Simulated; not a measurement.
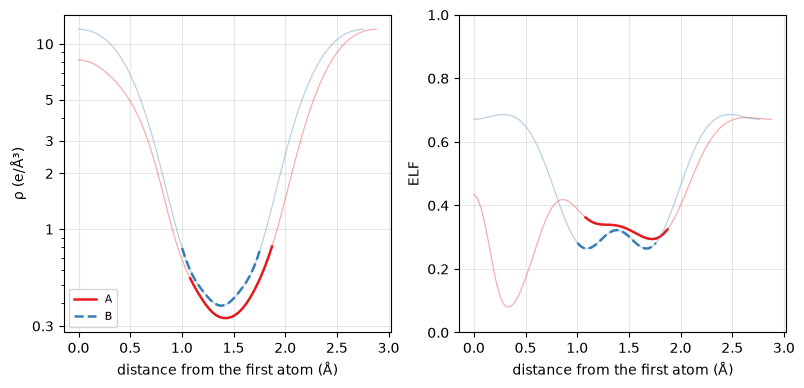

*BiPt. Valence electron density and ELF along straight lines between neighbouring atoms. Thin, pale parts lie inside the atomic spheres.*

Space group P6₃/mmc; changed on purpose from its base cell (volume × 0.97, shape and atoms relaxed); computed pressure about 3 GPa in this cell.

The calculation used DFT PBE, scalar-relativistic, plane waves, PAW.

Core electrons are frozen (PAW), and the valence fields are smoothed inside the atomic spheres.

```
Bi Pt
1.0
     4.37843    0.00000    0.00000
    -2.18921    3.79183    0.00000
     0.00000    0.00000    5.52842
Bi Pt
2 2
Cartesian
  0.0000 2.5279 1.3821
  2.1892 1.2639 4.1463
  0.0000 0.0000 0.0000
  0.0000 0.0000 2.7642
```

Question: Which curve belongs to which contact (Bi–Pt and Pt–Pt)? The first atom named is at distance zero.

Answer: Curve A: Bi–Pt (2.88 Å): ρ is about 0.33 e/Å³ halfway; the ELF is about 0.35 at the midpoint (no shared electron pair shows on this line). Curve B: Pt–Pt (2.76 Å): ρ at the midpoint is about 0.39 e/Å³; the ELF is about 0.30 at the midpoint (no shared electron pair shows on this line).

Timing: the PBE fixed-volume relaxation behind this (4 atoms in its input) took 32 s of wall time on one thread (processor not recorded). Command: `dft run input.yaml --threads 1 --pin off --max-ram 2560MiB --backend cpu --events-out ev --progress --plain --runs-dir out`. The program was a development build.
